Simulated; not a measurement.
System: substitution (removed O, added N) in ZrO₂.

Structure:
```xyz
12
Lattice="5.3238 0.0000 0.0000 0.0000 5.0981 0.0000 0.0000 0.0000 5.1280" Properties=species:S:1:pos:R:3 pbc="T T T"
Zr    0.1629    3.7430    3.8455
Zr    2.8248    1.3551    3.8455
Zr    5.1609    1.3551    1.2815
Zr    2.4990    3.7430    1.2815
O     1.2032    2.3727    2.5717
O     1.9405    4.7667    3.1004
O     4.6024    0.3314    3.1004
O     3.8651    2.7254    2.5717
O     0.7214    4.7667    0.5364
O     4.1206    2.7254    0.0077
O     3.3833    0.3314    0.5364
O     1.4587    2.3727    0.0077
```

Method: charge states of a point defect in a periodic supercell, each relaxed, energies over the elements' standard states with the Fermi level at the host's valence band top, point-charge and potential alignment terms added, no band filling term, levels over that top; plane waves with PAW datasets; energies extrapolated to zero smearing. Level: PBE, allowed.

- host atoms in supercell: 48
- wave cutoff: 420 eV
- k mesh: 2×2×2
- occupations: Gaussian
- smearing width: 0.01 eV
- k shift: (0.5, 0.5, 0.5) (mesh steps)
- start displacement: 0 Å
- defect kind: substitution
- removed element: O
- added element: N
- defect place: (0.226, 0.4654, 0.5015) (fraction of the host cell vector)
- host gap: 3.851 eV
- static dielectric xx yy zz: (24.12, 32.31, 30.51)

Describe the result: the formation energy of each charge state against the Fermi level.

The stable charge changes at 0.67 eV (+1/−1) above the valence band top. Of the charges run, the lowest is +1 at the valence band top, −1 at mid-gap and −1 at the conduction band bottom, 3.85 eV higher. Charge 0 is never the lowest although its neighbours on both sides are, a negative-U behaviour. With the Fermi level at mid-gap the formation energy is 4.0 eV against the elements' standard states.

```
charge  formation energy with the Fermi level at the valence band top (eV)
    +1                                                                4.59
     0                                                                5.45
    -1                                                                5.93
```

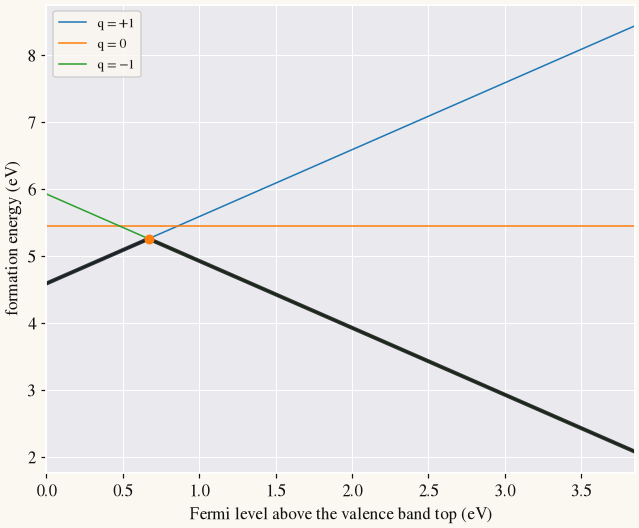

The thick line follows the lowest charge state; the axis spans the host's computed gap.

Limits of the calculation: a crossing between the sampled k points may be missed; charged cell in a neutralising background; coarse k mesh; small supercell; symmetry that the supercell leaves at the site kept.

Wall time of the runs with 48 atoms in the input: PBE single point, 19 s on 4 threads of Arm Neoverse V2; PBE relaxation (3 runs), 2.9 to 9 min each on 4 threads of Arm Neoverse V1. Launch command: `dft run input.yaml --threads 4 --pin off --max-ram 10240MiB --backend cpu --events-out ev --progress --plain --runs-dir out`. This isn't a like-for-like benchmark. The machines were shared, and the program was a development build.
